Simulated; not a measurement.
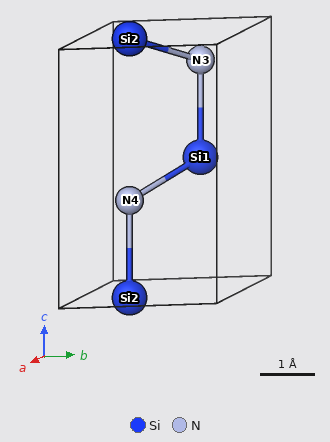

The input geometry (ball-and-stick view of the cell of the calculation, seen slightly off an axis; atoms are numbered from 1 in the order of the input).

Run report: SiN, single-point calculation

The run: single-point calculation of SiN (4 atoms in the cell). Method and program: DFT r2SCAN, scalar-relativistic, plane waves, PAW, spin-polarised.

The structure was made by swapping elements on the sites of another compound; it need not be a known phase. It belongs to a series of runs on one base structure; here: C -> N on all its sites. Figures and captions count atoms from 1; the log counts them from 0 in places.

What the program printed:
```
Engine: dft, x86_64-unknown-linux-gnu
Pseudopotentials: kind: paw
Pseudopotential: Si, paw, valence charge 4, recommended cutoff 500 eV (meta_gga), Si.paw
Pseudopotential: N, paw, valence charge 5, recommended cutoff 500 eV (meta_gga), N.paw
Functional definition: r2SCAN
  parameter k0 = 0.174
  parameter k1 = 0.065
  parameter a1 = 4.9479
  exchange = r2scan_x(k0 = k0, k1 = k1, a1 = a1)
  correlation = r2scan_c
Crystal: 4 atoms, lattice volume = 39.285 Å³
Basis set: ecut = 500 eV, 1003 PW (Γ), exchange–correlation on 96×96×160 points (64 copies of the dense FFT grid, shifted against one another)
Bands: 14, of which v1, the nominal top of the filled ones, is band 9 counted from 1 (8 counted from 0)
Symmetry: 12 space group operations
Space group: P63mc (ITA 186), of the structure as read, at distance tolerance 3.4e-5 Å
Magnetic group: BNS 186.203 (UNI 1433), of the structure as read, at distance tolerance 3.4e-5 Å
k-points: 21 of 144 (time reversal used)
Non-local potential: Si, projectors of the file, l = 0: 2, l = 1: 2, l = 2: 2
Non-local potential: N, projectors of the file, l = 0: 2, l = 1: 2, l = 2: 1
PAW form: soft (Blöchl's): semilocal exchange-correlation on the pseudo side does not see the compensation charge
PAW frozen core: Si, regenerated for the run's functional (the file was generated under x = pbe(κ = 0.804, μ = 0.2195149727645171), c = pbe(β = 0.06672455060314922))
PAW frozen core: N, regenerated for the run's functional (the file was generated under x = pbe(κ = 0.804, μ = 0.2195149727645171), c = pbe(β = 0.06672455060314922))
PAW one-centre angular grid: Si, 302 points (default); XC on 160 Gauss nodes
PAW one-centre angular grid: N, 302 points (default); XC on 160 Gauss nodes
Initial density: superposition of atomic densities (chi_scale 0.1, normalization cell, long waves kept (reshape's long-wave potential 0.00 eV rms))
Starting moments: Σ|m| = 2 μB on 2 of 4 sites
Initial wavefunctions: pseudopotential atomic-orbital guess
Functional: x = r2scan, c = r2scan; τ floored in thin density (d = 2e-4 eV/Å³)
SCF iter   1: F=-2045.019896 eV  HF=-2047.192604 eV  |F-HF|=2.17e0  |Δ(HF+E_count)|=         —  Δρ=8.77e-2 (↑3.17e-2 ↓8.77e-2)  dr2=4.46e0  dr2_τ=1.95e-1  dr2_m=6.20e-1  M=0.411 μB ∫|m|=0.510 μB  β_m=0.30  ethr=3.10e-3  ⟨swp⟩=5.5  Hψ=3664  notcnv=0
preconditioner: auto → none  [metal: Δε(μ)=0.089 eV  Ē_g=15.068 eV  σ=0.100 eV  W_gap=0.46  n_scr=2 (ndim 8)  ℏωp=25.1 eV  f_vac=0.000  D(μ)=2.10/eV (n_scr^D=22)  sad-step TF]
SCF iter   2: F=-2046.487676 eV  HF=-2046.925679 eV  |F-HF|=4.38e-1  |Δ(HF+E_count)|=   2.67e-1  Δρ=5.79e-2 (↑2.64e-2 ↓5.79e-2)  dr2=1.55e0  dr2_τ=1.22e-2  dr2_m=3.79e-1  M=0.285 μB ∫|m|=0.385 μB  β_m=0.30  ethr=3.10e-3  ⟨swp⟩=2.2  Hψ=1636  notcnv=0  defer=24  κ⁻¹=1.0e0(r=1)
SCF iter   3: F=-2047.077438 eV  HF=-2046.881017 eV  |F-HF|=1.96e-1  |Δ(HF+E_count)|=   4.47e-2  Δρ=2.98e-2 (↑2.98e-2 ↓2.67e-2)  dr2=1.20e-1  dr2_τ=1.19e-2  dr2_m=2.24e-1  M=0.237 μB ∫|m|=0.314 μB  β_m=0.30  ethr=3.10e-3  ⟨swp⟩=2.2  Hψ=1270  notcnv=0  defer=24  κ⁻¹=8.4e-3(r=2)
SCF iter   4: F=-2047.104176 eV  HF=-2047.007919 eV  |F-HF|=9.63e-2  |Δ(HF+E_count)|=   1.27e-1  Δρ=2.03e-2 (↑2.03e-2 ↓1.86e-2)  dr2=4.51e-3  dr2_τ=1.40e-3  dr2_m=1.34e-1  M=0.170 μB ∫|m|=0.252 μB  β_m=0.30  ethr=6.67e-4  ⟨swp⟩=2.9  Hψ=1407  notcnv=0  defer=25  κ⁻¹=3.3e-4(r=3)
SCF iter   5: F=-2047.118616 eV  HF=-2047.060251 eV  |F-HF|=5.84e-2  |Δ(HF+E_count)|=   5.23e-2  Δρ=1.54e-2 (↑1.51e-2 ↓1.54e-2)  dr2=2.91e-4  dr2_τ=8.73e-4  dr2_m=8.37e-2  M=0.113 μB ∫|m|=0.202 μB  β_m=0.30  ethr=2.51e-5  ⟨swp⟩=2.0  Hψ=1090  notcnv=0  defer=25  κ⁻¹=3.2e-5(r=4)
SCF iter   6: F=-2047.127279 eV  HF=-2047.091094 eV  |F-HF|=3.62e-2  |Δ(HF+E_count)|=   3.08e-2  Δρ=1.21e-2 (↑1.21e-2 ↓1.20e-2)  dr2=6.65e-5  dr2_τ=5.69e-4  dr2_m=5.25e-2  M=0.072 μB ∫|m|=0.165 μB  β_m=0.30  ethr=1.62e-6  ⟨swp⟩=2.6  Hψ=1284  notcnv=0  defer=25  κ⁻¹=2.1e-6(r=5)
SCF iter   7: F=-2047.132634 eV  HF=-2047.110203 eV  |F-HF|=2.24e-2  |Δ(HF+E_count)|=   1.91e-2  Δρ=9.56e-3 (↑9.51e-3 ↓9.56e-3)  dr2=1.83e-5  dr2_τ=3.67e-4  dr2_m=3.27e-2  M=0.044 μB ∫|m|=0.137 μB  β_m=0.34  ethr=3.70e-7  ⟨swp⟩=3.3  Hψ=1280  notcnv=0  defer=25
Mixer restart at iter 7: flushing history
spin-set hold released at iteration 7 (site moments contracting): the magnetisation degrees of freedom join the quasi-Newton model from the next iteration; the mixer history was flushed
SCF iter   8: F=-2047.136169 eV  HF=-2047.123501 eV  |F-HF|=1.27e-2  |Δ(HF+E_count)|=   1.33e-2  Δρ=7.29e-3 (↑7.11e-3 ↓7.29e-3)  dr2=4.33e-5  dr2_τ=2.29e-4  dr2_m=1.87e-2  M=0.025 μB ∫|m|=0.111 μB  β_m=0.56  ethr=1.02e-7  ⟨swp⟩=3.0  Hψ=1325  notcnv=0  defer=25  κ⁻¹=1.0e0(r=1)
SCF iter   9: F=-2047.140869 eV  HF=-2047.140325 eV  |F-HF|=5.44e-4  |Δ(HF+E_count)|=   1.68e-2  Δρ=7.84e-4 (↑7.84e-4 ↓7.41e-4)  dr2=1.24e-5  dr2_τ=5.00e-6  dr2_m=2.06e-4  M=-0.002 μB ∫|m|=0.022 μB  β_m=0.30  ethr=1.02e-7  ⟨swp⟩=4.8  Hψ=1745  notcnv=0  defer=25  κ⁻¹=1.9e-3(r=2)
SCF iter  10: F=-2047.140911 eV  HF=-2047.140586 eV  |F-HF|=3.25e-4  |Δ(HF+E_count)|=   2.61e-4  Δρ=5.31e-4 (↑5.31e-4 ↓5.27e-4)  dr2=1.40e-6  dr2_τ=1.75e-6  dr2_m=1.00e-4  M=-0.001 μB ∫|m|=0.022 μB  β_m=0.30  ethr=6.87e-8  ⟨swp⟩=2.0  Hψ=977  notcnv=0  defer=25  κ⁻¹=1.2e-3(r=3)
SCF iter  11: F=-2047.141033 eV  HF=-2047.140986 eV  |F-HF|=4.63e-5  |Δ(HF+E_count)|=   4.00e-4  Δρ=2.27e-4 (↑1.83e-4 ↓2.27e-4)  dr2=8.80e-7  dr2_τ=1.00e-6  dr2_m=1.51e-5  M=-0.000 μB ∫|m|=0.009 μB  β_m=0.53  ethr=7.77e-9  ⟨swp⟩=3.0  Hψ=1330  notcnv=0  defer=25  κ⁻¹=1.9e-4(r=4)
SCF iter  12: F=-2047.141056 eV  HF=-2047.141048 eV  |F-HF|=7.34e-6  |Δ(HF+E_count)|=   6.20e-5  Δρ=6.91e-5 (↑6.91e-5 ↓6.75e-5)  dr2=6.39e-8  dr2_τ=2.08e-8  dr2_m=1.66e-6  M=-0.000 μB ∫|m|=0.003 μB  β_m=1.20  ethr=5.56e-10  ⟨swp⟩=6.2  Hψ=3894  notcnv=0  κ⁻¹=4.6e-5(r=5)
SCF iter  13: F=-2047.141059 eV  HF=-2047.141059 eV  |F-HF|=9.66e-8  |Δ(HF+E_count)|=   1.06e-5  Δρ=2.52e-5 (↑2.17e-5 ↓2.52e-5)  dr2=6.09e-8  dr2_τ=1.15e-8  dr2_m=1.82e-7  M=-0.000 μB ∫|m|=0.000 μB  β_m=1.20  ethr=3.55e-10  ⟨swp⟩=7.0  Hψ=3208  notcnv=0  κ⁻¹=7.8e-6(r=6)
SCF iter  14: F=-2047.141059 eV  HF=-2047.141059 eV  |F-HF|=2.56e-7  |Δ(HF+E_count)|=   2.85e-7  Δρ=8.34e-6 (↑7.53e-6 ↓8.34e-6)  dr2=1.16e-8  dr2_τ=1.29e-9  dr2_m=1.92e-8  M=-0.000 μB ∫|m|=0.000 μB  β_m=1.20  ethr=3.38e-10  ⟨swp⟩=5.1  Hψ=2652  notcnv=0  κ⁻¹=2.6e-7(r=7)
iter 15 did not close the SCF: its close was put off for a magnetic moment that had not settled (scf_convergence_deferred on its scf_iter line)
SCF iter  15: F=-2047.141059 eV  HF=-2047.141059 eV  |F-HF|=1.04e-7  |Δ(HF+E_count)|=   1.27e-7  Δρ=3.25e-6 (↑3.25e-6 ↓3.20e-6)  dr2=3.10e-9  dr2_τ=1.98e-10  dr2_m=2.67e-9  M=-0.000 μB ∫|m|=0.000 μB  β_m=0.50  ethr=6.43e-11  ⟨swp⟩=3.8  Hψ=1696  notcnv=0  κ⁻¹=2.0e-8(r=8)
iter 16 did not close the SCF: its close was put off for a magnetic moment that had not settled (scf_convergence_deferred on its scf_iter line)
SCF iter  16: F=-2047.141059 eV  HF=-2047.141059 eV  |F-HF|=7.66e-10  |Δ(HF+E_count)|=   9.16e-8  Δρ=8.95e-7 (↑4.97e-7 ↓8.95e-7)  dr2=1.69e-10  dr2_τ=4.85e-12  dr2_m=1.12e-10  M=0.000 μB ∫|m|=0.000 μB  β_m=0.43  ethr=1.72e-11  ⟨swp⟩=1.3  Hψ=2014  notcnv=0  κ⁻¹=1.7e-9(r=8)
iter 17 did not close the SCF: its close was put off for a magnetic moment that had not settled (scf_convergence_deferred on its scf_iter line)
SCF iter  17: F=-2047.141059 eV  HF=-2047.141059 eV  |F-HF|=3.80e-10  |Δ(HF+E_count)|=  1.25e-10  Δρ=3.30e-7 (↑2.27e-7 ↓3.30e-7)  dr2=1.69e-11  dr2_τ=4.44e-13  dr2_m=2.15e-11  M=0.000 μB ∫|m|=0.000 μB  β_m=0.46  ethr=1.00e-12  ⟨swp⟩=1.0  Hψ=1970  notcnv=0  κ⁻¹=6.0e-8(r=8)
SCF iter  18: F=-2047.141059 eV  HF=-2047.141059 eV  |F-HF|=1.16e-11  |Δ(HF+E_count)|=  4.91e-10  Δρ=1.06e-7 (↑7.96e-8 ↓1.06e-7)  dr2=1.14e-12  dr2_τ=7.62e-14  dr2_m=2.72e-12  M=0.000 μB ∫|m|=0.000 μB  ethr=1.00e-12  ⟨swp⟩=1.0  Hψ=1700  notcnv=0
WARN: the starting moments were not kept: the SCF closed with an absolute magnetisation of 3.4e-6 μB, where they sum to 2 μB in size (2 sites). That is at most 0.1 of that sum. Measured as dr2_m measures the in/out step, that magnetisation stands 1.3e-12 eV from none, at or under the dr2_threshold of 1.0e-7 eV: it is no larger than a step whose dr2_m would equal this threshold. The system may hold no moment; this SCF shows only that its start led to no more than that. To try another start: raise the starting moments (crystal.atoms[].spin, magnetization.per_species, magnetization.initial_magnetization, or on a non-collinear deck that types none of these the spinor_matrix: blocks that start its atoms; where the total moment is fixed, keep their sum and leave initial_magnetization as it is; typed ones take the place of any that the run laid by itself, positive ones on a crystal's lanthanoids without a Hubbard term where scf.initial_density.shell_occupations: [] is typed) or, if the notice of its spin-set hold's release reads "site moments contracting" or "site moments show no strong build", lengthen the hold (scf.mixing.spin_hold: { on: { confirm: 4 } }). Each may lead to a state that holds a moment. A second SCF, from the converged charge density, with the starting moments and any scf.initial_density.shell_occupations laid on it anew, would have followed, and was not run: the deck does not ask for one (magnetization.retry_lost_moments is false, the default). To let it run, set magnetization.retry_lost_moments: true and run the deck again, where that key's refused combinations let it; where memory then withholds it, that run's warning says so.
SCF 1 converged in 18 iterations: F = -2047.141059 eV  dr2 = 1.14e-12
  greatest PAW one-centre occupation: 0.818 electrons in one spin orbital (limit 2), on the N atom at site 3 (counted from 0), in its partial waves of l = 0
```

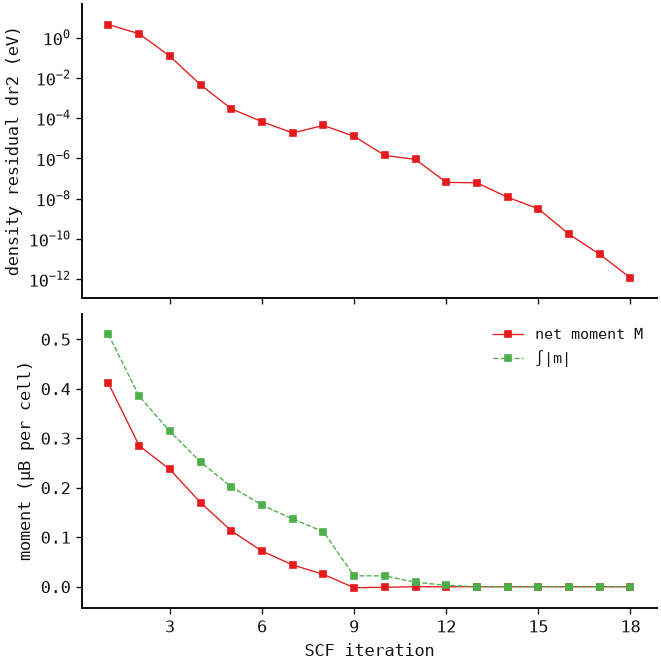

Convergence of the self-consistent field: density residual dr2 and magnetic moment against the SCF iteration. The residual comes down, with one marked jump up, by a factor of about 2.5, at step 8. The net moment goes from 0.4 to 0.0 μB per cell, and ∫|m| falls to zero.

```
this state was not tested for a lower state beside it, because the mixer in use, unlike msr1, does not test its closes by its own steps (another_mixer; see scf.mixing.algorithm and scf.lower_state_search)
SCF converged after 18 iterations
Magnetization: 0.0000 μB (9.0000 up, 9.0000 down)
Absolute magnetization: 0.0000 μB (∫|ρ↑−ρ↓|, with the PAW one-centre terms)
Spin contamination: 0.0000 ħ² per cell (⟨S²⟩ above its minimum at these occupations)
Per-site moments (μB) at R_I (Å): [(-3.2324456571429534e-8, 0.7635944620434927), (-3.2324456555500445e-8, 0.7635944620434928), (-4.559793022888327e-8, 0.7635944620434928), (-4.5597930213861486e-8, 0.7635944620434927)]
Free energy (F): -2047.141059 eV
Harris-Foulkes:  -2047.141059 eV  (|F-HF|=1.16e-11)
Internal energy: -2047.139871 eV  (E = F + TS)
E sigma→0 (E₀):  -2047.140465 eV
Entropy (-TS):   -0.001188 eV (-0.297 meV/atom)
Fermi energy:    13.878894 eV
--- Per-component energies (eV) ---
  E_band       = 46.717655
  E_kinetic    = 357.346130
  E_local      = -416.558932  (includes V_loc(G=0)·N_el)
  E_nonlocal   = 135.810359
  E_hartree    = 137.354076
  E_xc         = -226.111631
  E_vxc        = -276.058064  (∫ρ·V_xc dr)
  E_paw        = -1295.982746  (= ΣΔE_a)
  E_vpaw       = -43.588155  (= ΣTr[D̂ρ^β])
  E_aug_tail   = 0.000048  (compensation charges beyond the density's cutoff)
  E_vtau       = 15.058109  (kinetic-family band-sum trace: ∫τ·v_τ [+ j·A + Jᵃ·Aᵃ] dr)
  E_ewald      = -738.785181
  E_core_change = -0.211995  (= ΣΔE_core)
  E_smearing   = -0.001188  (= −TS)
  E_closure    = -0.000000  (closes the sum)
  Σ components = -2047.141059   (vs F -2047.141059, Δ=0.00e0)
--- Forces (eV/Å), atoms counted from 1 ---
  atom   1  Si     0.00000000     0.00000000     1.34222664
  atom   2  Si    -0.00000000    -0.00000000     1.34222664
  atom   3  N      0.00000000     0.00000000    -1.34221190
  atom   4  N     -0.00000000    -0.00000000    -1.34221190
  max |Σ_I F_I| component: 2.95e-5 eV/Å
--- Stress (GPa, compression-positive) ---
       -7.801811       0.000000      -0.000000
        0.000000      -7.801811      -0.000000
        0.000000      -0.000000      18.955421
  P = ⅓ Tr σ = 1.1173 GPa (11.173 kbar)
--- Band table (eV; the first three rows and the last of 42) ---
  k-point 0 ↑: bands = ["-9.5109", "-7.0263", "-0.0091", "6.2994", "6.2994", "7.2067", "7.2067", "7.2130", "11.8609", "13.4794", "17.8326", "17.8326", "18.5678", "19.1228"]
  k-point 1 ↑: bands = ["-9.2474", "-7.5517", "0.9642", "5.7397", "6.4225", "6.4225", "7.0634", "7.0634", "12.9932", "13.7334", "17.8189", "17.9171", "17.9171", "18.4651"]
  k-point 2 ↑: bands = ["-8.5133", "-8.5133", "3.1976", "3.1976", "6.7328", "6.7328", "6.7328", "6.7328", "14.0470", "14.0470", "17.4009", "17.4009", "18.3909", "18.3909"]
  k-point 20 ↓: bands = ["-6.3443", "-6.3443", "1.0134", "1.0134", "2.8803", "2.8803", "6.0187", "6.0187", "14.8331", "14.8331", "15.3770", "15.3770", "19.0904", "19.0904"]
--- Löwdin populations: 4 sites ---
  site symbol       q [e]    m [muB]
     0     Si      2.9362     0.0000
     1     Si      2.9362     0.0000
     2      N      5.8598    -0.0000
     3      N      5.8598    -0.0000
  spilling = 0.022663 (of n_electrons = 18.000000)
```

File populations.tsv:
```
# site	symbol	l	j	q_up	q_dn
# orbitals = lowdin
# n_electrons = 18.000000
# spilling = 0.022663
0	Si	0_3S	-	0.452329	0.452329
0	Si	1_3P	-	1.015787	1.015787
1	Si	0_3S	-	0.452329	0.452329
1	Si	1_3P	-	1.015787	1.015787
2	N	0_2S	-	0.769992	0.769992
2	N	1_2P	-	2.159907	2.159907
3	N	0_2S	-	0.769992	0.769992
3	N	1_2P	-	2.159907	2.159907
```

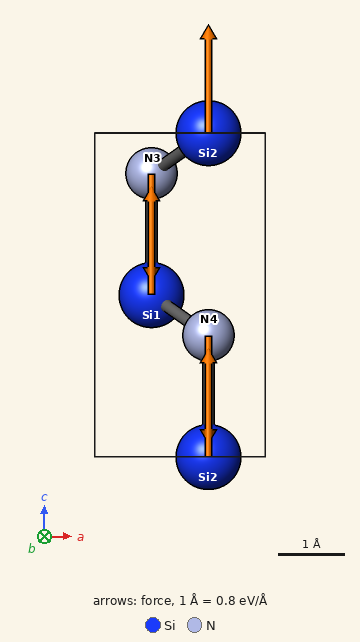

Forces on the atoms as orange arrows (ball-and-stick view of the cell of the calculation, along the b axis; atoms are numbered from 1 in the order of the input). The largest act on Si1, Si2 (1.34 eV/Å); N3, N4 (1.34 eV/Å). The geometry is not a stationary point of this energy.

This output came from the following input.

The input:
```yaml
crystal:
  lattice:
    - [3.0232833814, 0.0, 0.0]
    - [-1.5116416907, 2.6182402111, 0.0]
    - [0.0, 0.0, 4.962955646]
  atoms:
    - { symbol: Si, position: [0.3333333333, 0.6666666667, 0.4996013827] }
    - { symbol: Si, position: [0.6666666667, 0.3333333333, 0.9996013827] }
    - { symbol: "N", position: [0.3333333333, 0.6666666667, 0.8753986173], spin: 1.0 }
    - { symbol: "N", position: [0.6666666667, 0.3333333333, 0.3753986173], spin: 1.0 }
basis:
  ecutwfc: 500
kpoints:
  mp_grid: { grid: [6, 6, 4] }
hamiltonian:
  xc: r2scan
scf:
  occupations: { method: gaussian, width: 0.1 }
  lower_state_search: "off"
output:
  forces: true
  stress: true
  eigenvalues: true
  populations: true
magnetization:
  spin_polarized: true
```

Run as:
```bash
dft run input.yaml --threads 1 --pin off --max-ram 2560MiB --backend cpu --events-out ev --progress --plain --runs-dir out
```

Summary:

```json
{"quantity": "outcome", "value": "converged"}
{"quantity": "space group (tolerance 0.01 Å)", "value": "P6₃mc (186)"}
{"quantity": "electrons treated", "value": "18"}
{"quantity": "free energy", "value": "−2047.1411 eV"}
{"quantity": "Fermi energy", "value": "13.879 eV"}
{"quantity": "gap on the k-point mesh", "value": "none (metallic)"}
{"quantity": "net moment of the cell", "value": "0.00 μB"}
{"quantity": "integrated absolute moment", "value": "0.00 μB"}
{"quantity": "pressure", "value": "1.12 GPa"}
{"quantity": "largest force (length of the vector)", "value": "1.342 eV/Å"}
{"quantity": "hardware", "value": "1 thread of Oxide Virtual Turin-like (Zen 5), 32 GiB of memory available, shared host"}
{"quantity": "wall time", "value": "18 s"}
{"quantity": "peak memory", "value": "0.45 GiB"}
```

The electronic state found may not be the lowest one. The program warns: starting moments were lost or changed; no lower state was ruled out.
